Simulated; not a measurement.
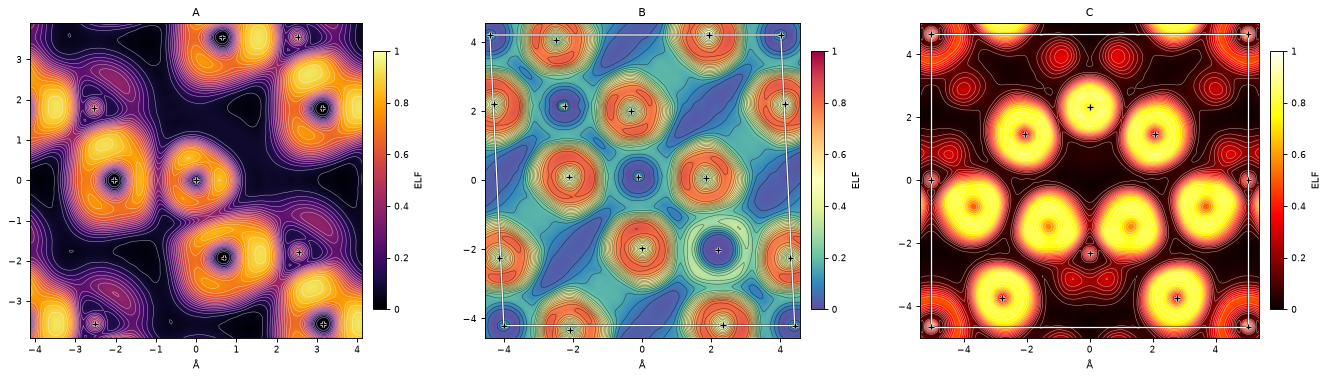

The ELF of 3 systems, each on a plane through atoms (crosses mark nuclei in the plane).

Level of theory: DFT PBEsol, scalar-relativistic, plane waves, PAW.

System 1: Hf5Si6BiO24 (cell charge −1, with a compensating background) (cell with a defect), the (110) plane of the calculation cell. 

```
Bi Hf Si O
1.0
     6.58202    0.00000    0.00000
     0.00000    6.58202    0.00000
    -3.29101   -3.29101    8.94920
Bi Hf Si O
1 5 6 24
Direct
  0.00000 0.00000 0.00000
  0.33352 0.33352 0.66703
  0.66648 0.66648 0.33297
  0.08372 0.58372 0.16744
  0.41628 0.91628 0.83256
  0.75000 0.25000 0.50000
  0.58391 0.08391 0.16782
  0.91609 0.41609 0.83218
  0.25000 0.75000 0.50000
  0.16960 0.16960 0.33921
  0.50000 0.50000 0.00000
  0.83040 0.83040 0.66079
  0.43893 0.25552 0.87785
  0.77063 0.58448 0.54127
  0.11579 0.91963 0.23158
  0.69439 0.02135 0.04270
  0.03979 0.35560 0.71120
  0.37867 0.69087 0.38174
  0.34832 0.02135 0.04270
  0.67141 0.35560 0.71120
  0.00307 0.69087 0.38174
  0.11579 0.31196 0.23158
  0.43893 0.62233 0.87785
  0.77063 0.95679 0.54127
  0.37767 0.56107 0.12215
  0.68804 0.88421 0.76842
  0.04321 0.22937 0.45873
  0.64440 0.32859 0.28880
  0.97865 0.65168 0.95730
  0.30913 0.99693 0.61826
  0.64440 0.96021 0.28880
  0.97865 0.30561 0.95730
  0.30913 0.62133 0.61826
  0.41552 0.22937 0.45873
  0.74448 0.56107 0.12215
  0.08037 0.88421 0.76842
```

System 2: Ga15PbO24 (cell charge +1, with a compensating background) (cell with a defect), the (110) plane of the calculation cell. 

System 3: NbSi15C16 (cell with a defect), the (100) plane of the calculation cell. Spin-polarised.

```
Nb Si C
1.0
    -4.35679   -4.35679    4.35679
     4.35679   -4.35679   -4.35679
     4.35679    4.35679    4.35679
Nb Si C
1 15 16
Direct
  0.25000 0.75000 0.25000
  0.99801 0.75000 0.50299
  0.50299 0.49801 0.25000
  0.25000 0.49801 0.50299
  0.99701 0.49701 0.74502
  0.75000 0.75000 0.75000
  0.50299 0.75000 0.99801
  0.99801 0.00299 0.25000
  0.75000 0.25000 0.25000
  0.50199 0.25498 0.50199
  0.25000 0.25000 0.75000
  0.99701 0.24502 0.99701
  0.74502 0.49701 0.99701
  0.75498 0.00199 0.50199
  0.50199 0.00199 0.75498
  0.25000 0.00299 0.99801
  0.25000 0.48027 0.25000
  0.99880 0.49880 0.49758
  0.50120 0.24878 0.25000
  0.25000 0.24878 0.50120
  0.00242 0.25122 0.75122
  0.75122 0.50242 0.75122
  0.49758 0.49880 0.99880
  0.98027 0.75000 0.25000
  0.74878 0.00120 0.25000
  0.51973 0.01973 0.51973
  0.25000 0.00120 0.74878
  0.99880 0.99758 0.99880
  0.75122 0.25122 0.00242
  0.74878 0.75000 0.50120
  0.50120 0.75000 0.74878
  0.25000 0.75000 0.98027
```

Match each panel to its system.

Answer. Panel A is system 3, NbSi15C16: the plane holds Nb, Si and C. Si–C (1.87 Å): the ELF peaks at about 0.90 between the atoms. Panel B is system 2, Ga15PbO24: the plane holds Pb, Ga and O. Pb–O (2.11 Å): the ELF peaks at about 0.80 in the valence shell of O, 0.6 Å from its nucleus, and drops to about 0.25 between the two atoms. Panel C is system 1, Hf5Si6BiO24: the plane holds Bi, Hf, Si and O.

Run times: 3 timed runs behind this (PBEsol relaxation; inputs of 32 to 40 atoms) took 27 to 52 s of wall time each, on 8 threads of various Arm Neoverse processors. Launch command: `dft run input.yaml --threads 8 --pin off --max-ram 16384MiB --backend cpu --events-out ev --progress --plain --runs-dir out`. The hosts were shared, and the program was a development build.
